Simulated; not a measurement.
W₂N₃

```cif
data_structure
_symmetry_space_group_name_H-M 'P 1'
_symmetry_Int_Tables_number 1
_cell_length_a 5.0034
_cell_length_b 8.6117
_cell_length_c 5.3525
_cell_angle_alpha 90.000
_cell_angle_beta 108.346
_cell_angle_gamma 90.000
_cell_volume 218.90
loop_
_atom_site_label
_atom_site_type_symbol
_atom_site_fract_x
_atom_site_fract_y
_atom_site_fract_z
_atom_site_occupancy
W1 W 0.33784 0.33147 0.00907 1
W2 W 0.83784 0.83147 0.00907 1
W3 W 0.32251 0.00000 0.98429 1
W4 W 0.82251 0.50000 0.98429 1
W5 W 0.33784 0.66853 0.00907 1
W6 W 0.83784 0.16853 0.00907 1
W7 W 0.00816 0.50000 0.52139 1
W8 W 0.50816 0.00000 0.52139 1
N1 N 0.40619 0.50000 0.74986 1
N2 N 0.90619 0.00000 0.74986 1
N3 N 0.42152 0.16650 0.74713 1
N4 N 0.92152 0.66650 0.74713 1
N5 N 0.42152 0.83350 0.74713 1
N6 N 0.92152 0.33350 0.74713 1
N7 N 0.07772 0.65815 0.25056 1
N8 N 0.57772 0.15815 0.25056 1
N9 N 0.09633 0.00000 0.25293 1
N10 N 0.59633 0.50000 0.25293 1
N11 N 0.07772 0.34185 0.25056 1
N12 N 0.57772 0.84185 0.25056 1
```

Space group Cm; a cell that goes back to a database of computed crystals (as listed there, or changed since), not necessarily the ambient phase; computed pressure about 3 GPa in this cell.

These are results of an electronic-structure code, DFT PBE, scalar-relativistic, plane waves, PAW, not measurements.

Q: What will maps of the valence pseudo-density and electron localisation function show?

A: W–N (1.98 Å): the density is about 0.99 e/Å³ at the midpoint; the ELF peaks at about 0.80 in the valence shell of N, 0.6 Å from its nucleus, and drops to about 0.25 between the two atoms.
W–W (2.73 Å): the density is about 0.42 e/Å³ at the midpoint; the ELF is about 0.35 at the midpoint.
W–N (2.09 Å): the density is about 0.81 e/Å³ at the midpoint; the ELF peaks at about 0.80 in the valence shell of N, 0.7 Å from its nucleus, and is about 0.30 at the midpoint.
W–N (2.11 Å): the density is about 0.75 e/Å³ at the midpoint; the ELF peaks at about 0.85 in the valence shell of N, 0.6 Å from its nucleus, and is about 0.25 at the midpoint.

Q: Does the calculation make it a metal, or give it a gap?

A: It has no gap at the Fermi level in this calculation; for some compounds with open d or f shells that is a failure of the functional, or of the magnetic order tried, and not a property.

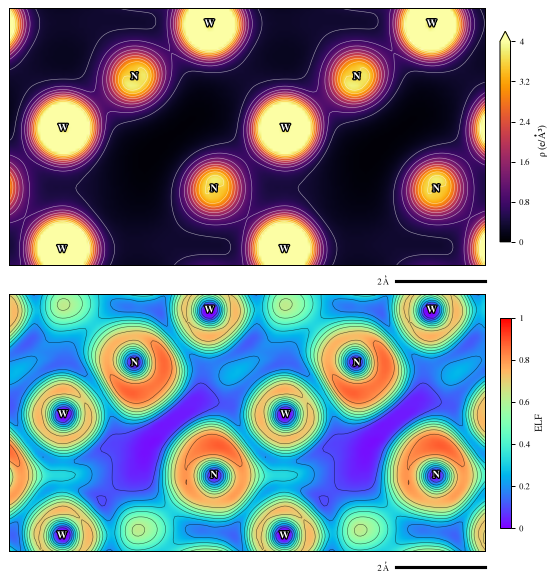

Computed valence pseudo-density and electron localisation function on the (010) plane of the conventional cell, in this order. 

The density is the valence pseudo-density of a PAW calculation; it isn't the true density close to the nuclei.

Time and hardware: the PBE single point behind this (10 atoms in its input) took 56 s of wall time on 2 threads of Intel Xeon Platinum 8259CL (Skylake/Cascade Lake), with a peak memory of 0.85 GiB. The command was `dft run input.yaml --threads 2 --pin off --max-ram 5120MiB --backend cpu --events-out ev --progress --plain --runs-dir out`. The host was shared, so the time is rough. The program was a development build.
